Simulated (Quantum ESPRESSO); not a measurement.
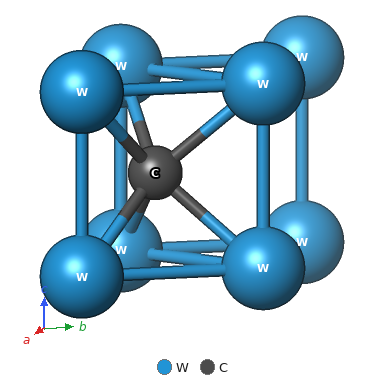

System: WC, space group P-6m2 (No. 187). The picture shows the conventional cell.

The given structure:
```cif
data_structure
_symmetry_space_group_name_H-M 'P 1'
_symmetry_Int_Tables_number 1
_cell_length_a 2.9065
_cell_length_b 2.9065
_cell_length_c 2.8366
_cell_angle_alpha 90.000
_cell_angle_beta 90.000
_cell_angle_gamma 120.000
_cell_volume 20.75
loop_
_atom_site_label
_atom_site_type_symbol
_atom_site_fract_x
_atom_site_fract_y
_atom_site_fract_z
_atom_site_occupancy
W1 W 0.00000 0.00000 0.00000 1
C1 C 0.66667 0.33333 0.50000 1
```

How it was computed, with Quantum ESPRESSO 7.5: plane-wave DFT, spinors without magnetism; energies at scaled volumes of the given cell, shape and fractions fixed, counted from the fit's minimum, third-order Birch-Murnaghan fit. Level: AM05, spin-orbit coupling, no spin polarisation.

k mesh 10×10×9; occupations Fermi–Dirac; smearing width 0.05 eV; potentials PseudoDojo 0.4 FR PBE standard; wave cutoff 1116 eV; density cutoff 4463 eV.

Describe the result: the energy against volume. The volume takes the values 9.75, 9.96, 10.17, 10.38, 10.58, 10.79, 11.00 Å³/atom.

A third-order Birch–Murnaghan fit gives V0 = 10.27 Å³/atom, B0 = 412 GPa and B′ = 4.3. The energy is 36.22 meV/atom at volume 9.75 Å³/atom and 59.29 meV/atom at 11.00 Å³/atom; the lowest computed point is at volume 10.17 Å³/atom (1.25 meV/atom), and no other minimum shows.

```csv
volume (Å³/atom),energy (meV/atom)
9.75,36.22
9.96,12.42
10.17,1.25
10.38,1.44
10.58,11.86
10.79,31.45
11.00,59.29
```

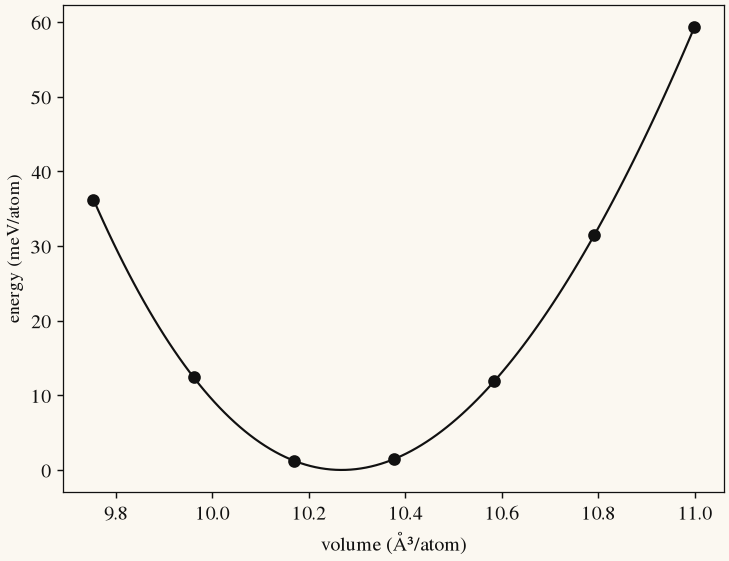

Note: potentials made for another functional; the atomic fractions, and in a volume scan the shape, are frozen while scaling, which makes layered, chain and framework solids too stiff.

The AM05 equation of state with spin-orbit coupling behind this (2 atoms in its input) needed 9.7 min of wall time on one thread of Arm Neoverse V2. The command was `OMP_NUM_THREADS=1 pw.x -in pw.in > pw.out`. The host was shared with other jobs, which can slow a run.
